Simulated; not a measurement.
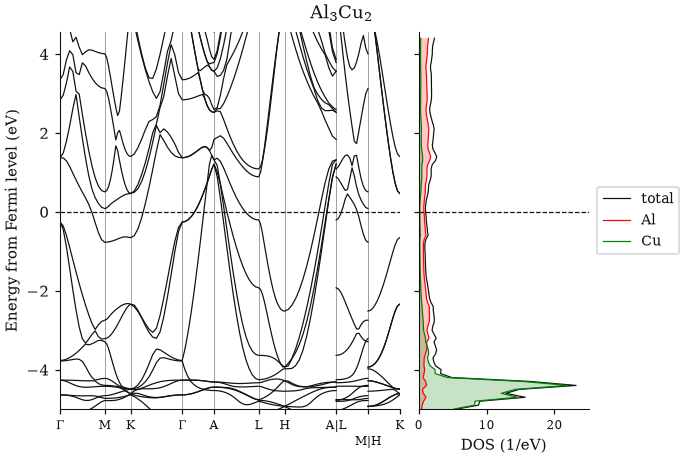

What does this figure show?

Band structure and density of states of Al₃Cu₂, space group P-3m1, 5 atoms in the cell. Method: DFT r2SCAN, scalar-relativistic, plane waves, PAW, no spin polarisation, 12×12×8 k mesh, 500 eV cutoff. Energies are counted from the Fermi level. The partial curves are projected on Löwdin-orthogonalised atomic shells.

A metal: 4 bands cross the Fermi level along this path. At K the nearest levels lie 0.65 eV below and 0.47 eV above the Fermi level. The density of states at the Fermi level is about 1 per eV and cell (mean within 0.25 eV), or 0.21 per atom. By projected weight, the states within 0.3 eV of the Fermi level are Al (85 %) and Cu (15 %).

A run of the r2SCAN single point behind this (5 atoms in its input) took 3.1 min on one thread of Arm Neoverse V1, with a peak memory of 1 GiB. The host was shared, and the program was a development build.
